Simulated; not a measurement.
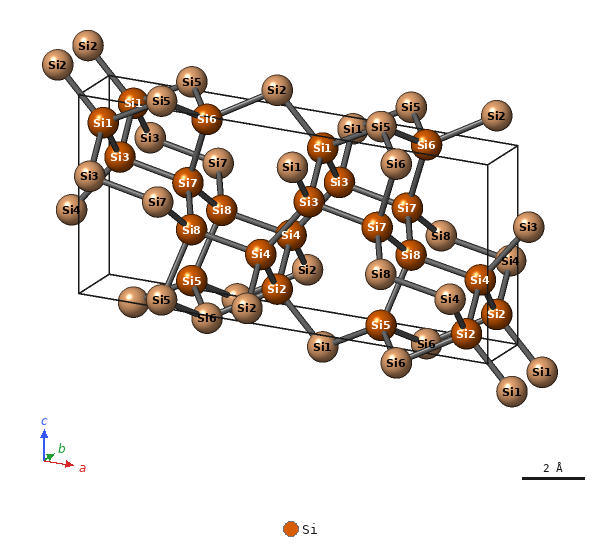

The structure (ball-and-stick view of the cell 2 times as large as that of the calculation, set on its symmetry axes, seen slightly off an axis; neighbours outside the cell are drawn fainter; atoms are numbered from 1 in the order of the input). Near neighbours in the crystal (not all of them lie inside the picture): Si has 4 Si at 2.33 to 2.47 Å.

# Two runs on Si

System: Si (C2, 8 atoms in the cell).
Method of run A: DFT PBE, scalar-relativistic, plane waves, PAW, PAW set soft_1, no spin polarisation.

The structure derives from a Materials Project entry. Text and figures count atoms from 1; the logs count them from 0 in places.

**Input file, run A**
```yaml
crystal:
  lattice:
    - [6.8787226371, -1.9109151862, -0.0337271026]
    - [6.8787226371, 1.9109151862, -0.0337271026]
    - [-0.7735169406, 0.0, 6.4667988959]
  atoms:
    - { symbol: Si, position: [0.0040099648, 0.1073143682, 0.8741221558] }
    - { symbol: Si, position: [0.8926856318, 0.9959900352, 0.1258778442] }
    - { symbol: Si, position: [0.5020059406, 0.6164546308, 0.6536328742] }
    - { symbol: Si, position: [0.3835453692, 0.4979940594, 0.3463671258] }
    - { symbol: Si, position: [0.357299403, 0.0684877152, 0.0570686657] }
    - { symbol: Si, position: [0.9315122848, 0.642700597, 0.9429313343] }
    - { symbol: Si, position: [0.6914964726, 0.7625550666, 0.5855965457] }
    - { symbol: Si, position: [0.2374449334, 0.3085035274, 0.4144034543] }
basis:
  ecutwfc: 420
kpoints:
  mp_grid: { grid: [10, 10, 6] }
hamiltonian:
  xc: pbe
  pseudopotentials: { kind: paw, paw: { folder: soft_1 } }
scf:
  occupations: { method: gaussian, width: 0.03 }
output:
  forces: true
  stress: true
  eigenvalues: true
```

Launched with:
```bash
dft run input.yaml --threads 4 --pin off --max-ram 8192MiB --backend cpu --events-out ev --progress --plain --runs-dir out
```

Hardware: 4 threads of Arm Neoverse V1, 24 GiB of memory available, shared host.

**Output, shortened to warnings, some set-up lines, iterations and results (run A)**
```
Basis set: ecut = 420 eV, 3313 PW (Γ), exchange–correlation on 96×96×90 points (8 copies of the dense FFT grid, shifted against one another)
Symmetry: 2 space group operations
k-points: 172 of 600 (time reversal used)
Initial density: superposition of atomic densities (chi_scale 0.1, normalization cell)
[...]
SCF iter   1: F=—  HF=-5086.027562 eV  |F-HF|=—  |Δ(HF+E_count)|=         —  Δρ=4.20e-2  dr2=3.15e0  ethr=3.10e-3  ⟨swp⟩=8.7  Hψ=26905  notcnv=0
SCF iter   2: F=—  HF=-5085.521102 eV  |F-HF|=—  |Δ(HF+E_count)|=   5.06e-1  Δρ=2.41e-2  dr2=1.05e0  ethr=3.10e-3  ⟨swp⟩=1.6  Hψ=5754  notcnv=0  defer=152
SCF iter   3: F=—  HF=-5085.290867 eV  |F-HF|=—  |Δ(HF+E_count)|=   2.30e-1  Δρ=2.39e-3  dr2=1.35e-2  ethr=3.10e-3  ⟨swp⟩=3.0  Hψ=7256  notcnv=0  defer=152
SCF iter   4: F=—  HF=-5085.300076 eV  |F-HF|=—  |Δ(HF+E_count)|=   9.21e-3  Δρ=6.04e-4  dr2=1.58e-3  ethr=4.23e-5  ⟨swp⟩=2.1  Hψ=6257  notcnv=0  defer=305
SCF iter   5: F=—  HF=-5085.301619 eV  |F-HF|=—  |Δ(HF+E_count)|=   1.54e-3  Δρ=1.81e-4  dr2=8.02e-5  ethr=4.94e-6  ⟨swp⟩=2.2  Hψ=6430  notcnv=0  defer=305
SCF iter   6: F=—  HF=-5085.301812 eV  |F-HF|=—  |Δ(HF+E_count)|=   1.93e-4  Δρ=3.77e-5  dr2=4.79e-6  ethr=2.51e-7  ⟨swp⟩=2.0  Hψ=6703  notcnv=0  defer=305
SCF iter   7: F=—  HF=-5085.301818 eV  |F-HF|=—  |Δ(HF+E_count)|=   5.28e-6  Δρ=1.23e-5  dr2=4.86e-7  ethr=1.50e-8  ⟨swp⟩=2.2  Hψ=6079  notcnv=0  defer=305
SCF iter   8: F=-5085.301818 eV  HF=-5085.301818 eV  |F-HF|=1.76e-8  |Δ(HF+E_count)|=   6.36e-7  Δρ=2.77e-6  dr2=2.14e-8  ethr=3.13e-10  ⟨swp⟩=12.1  Hψ=22941  notcnv=0
SCF 1 converged in 8 iterations: F = -5085.301818 eV  dr2 = 2.14e-8
SCF converged after 8 iterations
Free energy (F): -5085.301818 eV
Harris-Foulkes:  -5085.301818 eV  (|F-HF|=1.76e-8)
Internal energy: -5085.301818 eV  (E = F + TS)
E sigma→0 (E₀):  -5085.301818 eV
Fermi energy:    6.185295 eV
--- Per-component energies (eV) ---
  E_band       = 21.906277
  E_kinetic    = 319.056349
  E_local      = -251.767865  (includes V_loc(G=0)·N_el)
  E_nonlocal   = 180.047600
  E_hartree    = 82.224429
  E_xc         = -448.667432
  E_vxc        = -378.027954  (∫ρ·V_xc dr)
  E_paw        = -4091.523803  (= ΣΔE_a)
  E_vpaw       = -11.850670  (= ΣTr[D̂ρ^β])
  E_aug_tail   = 0.000303  (compensation charges beyond the density's cutoff)
  E_ewald      = -874.671400
  E_smearing   = -0.000000  (= −TS)
  E_closure    = 0.000000  (closes the sum)
  Σ components = -5085.301818   (vs F -5085.301818, Δ=0.00e0)
--- Forces (eV/Å), atoms counted from 1 ---
  atom   1  Si     0.36924102    -0.36978151     0.25329628
  atom   2  Si    -0.36924102    -0.36978151    -0.25329628
  atom   3  Si    -0.11823803    -0.23436172    -0.02869702
  atom   4  Si     0.11823803    -0.23436172     0.02869702
  atom   5  Si    -0.59737333     0.96829770     0.57221023
  atom   6  Si     0.59737333     0.96829770    -0.57221023
  atom   7  Si     0.06295664    -0.36415670     0.70607680
  atom   8  Si    -0.06295664    -0.36415670    -0.70607680
  max |Σ_I F_I| component: 4.45e-6 eV/Å
--- Stress (GPa, compression-positive) ---
       -0.869495      -0.000000      -1.127262
       -0.000000      -0.281628      -0.000000
       -1.127262      -0.000000      -4.951271
  P = ⅓ Tr σ = -2.0341 GPa (-20.341 kbar)
```

The input of run B differs as follows (lines with − go, lines with + come):
```diff
-    - [6.8787226371, -1.9109151862, -0.0337271026]
-    - [6.8787226371, 1.9109151862, -0.0337271026]
-    - [-0.7735169406, 0.0, 6.4667988959]
+    - [6.9563139221, -1.9334397594, -0.0049437215]
+    - [6.9563139221, 1.9334397594, -0.0049437215]
+    - [-0.7559043688, 0.0, 6.3195533039]
-basis:
-  ecutwfc: 420
+  symmetry: { detect: false }
```

What does this change do to the results?

With the same functional and potentials, run B lies 5.6 meV per atom lower (other lines of the input change too). The largest force goes from 1.274 to 1.207 eV/Å. The number of SCF iterations is the same. The irreducible k-points go from 172 to 304. The plane waves at Γ go from 3313 to 3327. On the same kind of shared host run B took about 1.7 times as long.

**Output, shortened to warnings, some set-up lines, iterations and results (run B)**
```
Basis set: ecut = 420 eV, 3327 PW (Γ), exchange–correlation on 100×100×90 points (8 copies of the dense FFT grid, shifted against one another)
Symmetry: 1 space group operations
k-points: 304 of 600 (time reversal used)
Initial density: superposition of atomic densities (chi_scale 0.1, normalization cell)
[...]
SCF iter   1: F=—  HF=-5086.060092 eV  |F-HF|=—  |Δ(HF+E_count)|=         —  Δρ=4.19e-2  dr2=3.10e0  ethr=3.10e-3  ⟨swp⟩=8.6  Hψ=47540  notcnv=0
SCF iter   2: F=—  HF=-5085.564815 eV  |F-HF|=—  |Δ(HF+E_count)|=   4.95e-1  Δρ=2.41e-2  dr2=1.04e0  ethr=3.10e-3  ⟨swp⟩=1.4  Hψ=9893  notcnv=0  defer=172
SCF iter   3: F=—  HF=-5085.335254 eV  |F-HF|=—  |Δ(HF+E_count)|=   2.30e-1  Δρ=2.37e-3  dr2=1.32e-2  ethr=3.10e-3  ⟨swp⟩=3.0  Hψ=12959  notcnv=0  defer=172
SCF iter   4: F=—  HF=-5085.344626 eV  |F-HF|=—  |Δ(HF+E_count)|=   9.37e-3  Δρ=5.99e-4  dr2=1.53e-3  ethr=4.11e-5  ⟨swp⟩=2.2  Hψ=11256  notcnv=0  defer=490
SCF iter   5: F=—  HF=-5085.346215 eV  |F-HF|=—  |Δ(HF+E_count)|=   1.59e-3  Δρ=1.69e-4  dr2=6.83e-5  ethr=4.77e-6  ⟨swp⟩=2.1  Hψ=11569  notcnv=0  defer=490
SCF iter   6: F=—  HF=-5085.346329 eV  |F-HF|=—  |Δ(HF+E_count)|=   1.14e-4  Δρ=3.12e-5  dr2=2.76e-6  ethr=2.13e-7  ⟨swp⟩=2.0  Hψ=11854  notcnv=0  defer=490
SCF iter   7: F=—  HF=-5085.346333 eV  |F-HF|=—  |Δ(HF+E_count)|=   4.80e-6  Δρ=9.70e-6  dr2=3.33e-7  ethr=8.62e-9  ⟨swp⟩=2.0  Hψ=11234  notcnv=0  defer=490
SCF iter   8: F=-5085.346334 eV  HF=-5085.346334 eV  |F-HF|=1.20e-8  |Δ(HF+E_count)|=   2.96e-7  Δρ=2.34e-6  dr2=1.66e-8  ethr=3.13e-10  ⟨swp⟩=12.0  Hψ=39593  notcnv=0
SCF 1 converged in 8 iterations: F = -5085.346334 eV  dr2 = 1.66e-8
SCF converged after 8 iterations
Free energy (F): -5085.346334 eV
Harris-Foulkes:  -5085.346334 eV  (|F-HF|=1.20e-8)
Internal energy: -5085.346334 eV  (E = F + TS)
E sigma→0 (E₀):  -5085.346334 eV
Fermi energy:    6.214564 eV
--- Per-component energies (eV) ---
  E_band       = 21.706599
  E_kinetic    = 318.999078
  E_local      = -251.618857  (includes V_loc(G=0)·N_el)
  E_nonlocal   = 180.003515
  E_hartree    = 82.092636
  E_xc         = -448.658945
  E_vxc        = -378.018629  (∫ρ·V_xc dr)
  E_paw        = -4091.515038  (= ΣΔE_a)
  E_vpaw       = -11.843936  (= ΣTr[D̂ρ^β])
  E_aug_tail   = 0.000303  (compensation charges beyond the density's cutoff)
  E_ewald      = -874.649026
  E_smearing   = -0.000000  (= −TS)
  E_closure    = 0.000000  (closes the sum)
  Σ components = -5085.346334   (vs F -5085.346334, Δ=0.00e0)
--- Forces (eV/Å), atoms counted from 1 ---
  atom   1  Si     0.50936847    -0.39499109     0.25753098
  atom   2  Si    -0.50937221    -0.39499262    -0.25753082
  atom   3  Si     0.06426795    -0.25868527    -0.05966586
  atom   4  Si    -0.06427280    -0.25868525     0.05966556
  atom   5  Si    -0.55401569     0.97742419     0.44029240
  atom   6  Si     0.55402034     0.97742444    -0.44028800
  atom   7  Si    -0.04136510    -0.32374982     0.54693653
  atom   8  Si     0.04137092    -0.32375081    -0.54693977
  max |Σ_I F_I| component: 6.23e-6 eV/Å
--- Stress (GPa, compression-positive) ---
       -2.208410      -0.000003      -1.370997
       -0.000003      -1.800478      -0.000002
       -1.370998      -0.000002      -2.307623
  P = ⅓ Tr σ = -2.1055 GPa (-21.055 kbar)
```

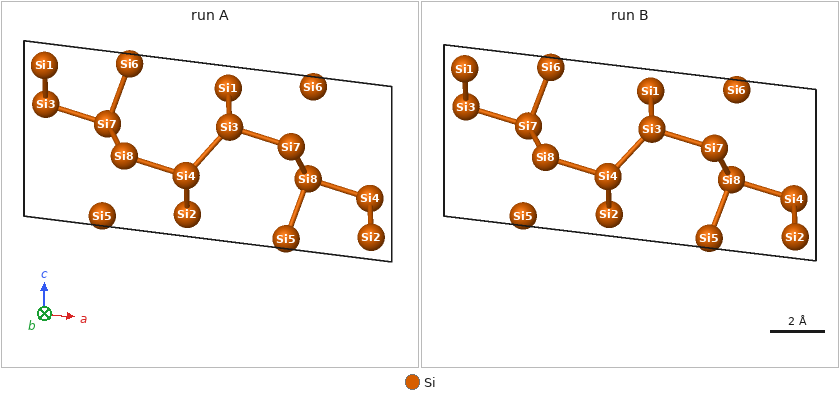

The two input geometries at one scale (ball-and-stick view of the cell 2 times as large as that of the calculation, set on its symmetry axes, along the b axis). The atoms keep their places relative to the cell (all moves are under 0.005 Å). The drawn cell changes at constant volume: a 13.758 → 13.913 Å (+1.1 %), b 3.822 → 3.867 Å (+1.2 %), c 6.513 → 6.365 Å (−2.3 %), β 97.1° → 96.9°. Among the contacts that change: Si5–Si8 2.469 → 2.429 Å, Si3–Si7 2.405 → 2.426 Å, Si1–Si2 2.378 → 2.358 Å, Si3–Si4 2.420 → 2.402 Å.

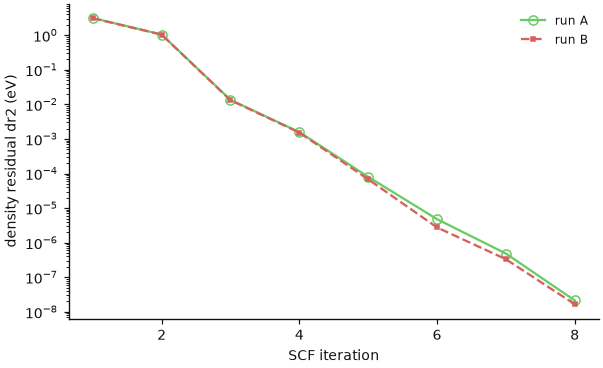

Convergence of the two runs: density residual dr2 against the SCF iteration. Run A takes 8 iterations in all, and run B takes 8.

**The two runs side by side**

| quantity | run A | run B |
| --- | --- | --- |
| outcome | converged | converged |
| free energy per atom (eV) | −635.6627 | −635.6683 |
| gap on the mesh (eV) | 0.35 | 0.38 |
| pressure (GPa) | −2.03 | −2.11 |
| volume per atom (Å³) | 21.24 | 21.25 |
| largest force (eV/Å) | 1.274 | 1.207 |
| SCF iterations | 8 | 8 |
| irreducible k-points | 172 | 304 |
| plane waves at Γ | 3313 | 3327 |
| wall time (shared host) | 20 s | 34 s |
